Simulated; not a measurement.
System: CdAu.

The calculation's input:

```
crystal:
  lattice:
    - [3.32, 0.0, 0.0]
    - [0.0, 3.32, 0.0]
    - [0.0, 0.0, 3.32]
  atoms:
    - { symbol: Au, position: [0.0, 0.0, 0.0] }
    - { symbol: Cd, position: [0.5, 0.5, 0.5] }
hamiltonian:
  xc: r2scan
  pseudopotentials: { kind: paw }
kpoints:
  mp_grid: { grid: [5, 5, 5] }
  band_path:
    path:
      - [[0.0, 0.0, 0.0], [0.0, 0.5, 0.0], [0.5, 0.5, 0.0], [0.0, 0.0, 0.0], [0.5, 0.5, 0.5], [0.0, 0.5, 0.0]]
      - [[0.5, 0.5, 0.0], [0.5, 0.5, 0.5]]
    npoints: 14
scf:
  occupations: { method: fermi_dirac, width: 0.05 }
  n_extra_bands: 6
output:
  forces: true
  stress: true
  eigenvalues: true
  fatbands: false
  write_density: true
  write_potential: true
  elf: true
  volumetric_format: npy
```

Launched as:

```sh
dft run input.yaml --threads 2 --pin off --max-ram 5632MiB --backend cpu --events-out ev --progress --plain --runs-dir out
```

Below, planes, directions and counts refer to the conventional cell (a = 3.32 Å, b = 3.32 Å, c = 3.32 Å, α = 90.00°, β = 90.00°, γ = 90.00°).

Space group Pm-3m; computed pressure about 4 GPa in this cell.

Level of theory: Kohn-Sham DFT of a periodic cell, r2SCAN, built-in PAW.

### Predict the valence pseudo-density and electron localisation function between the atoms.

Cd–Au (2.88 Å): the density is about 0.25 e/Å³ at the midpoint; the ELF is about 0.20 at the midpoint (no shared electron pair shows on this line).

### Metal or insulator at this level of theory?

It has no gap at the Fermi level at this level of theory.

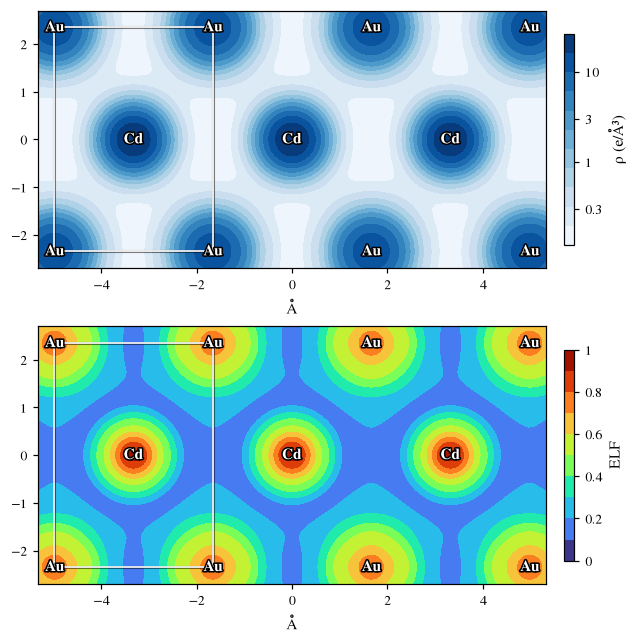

Computed valence pseudo-density and electron localisation function on the (011̄) plane of the conventional cell, in this order. 

In a PAW calculation such maps are meaningful between the atoms, not at the nuclei.

Run time: the r2SCAN band structure behind this (2 atoms in its input) took 1.8 s on 2 threads of Intel Xeon 6975P-C (Granite Rapids), with a peak memory of 0.43 GiB. The host was shared, so the time is rough. The program was a development build.
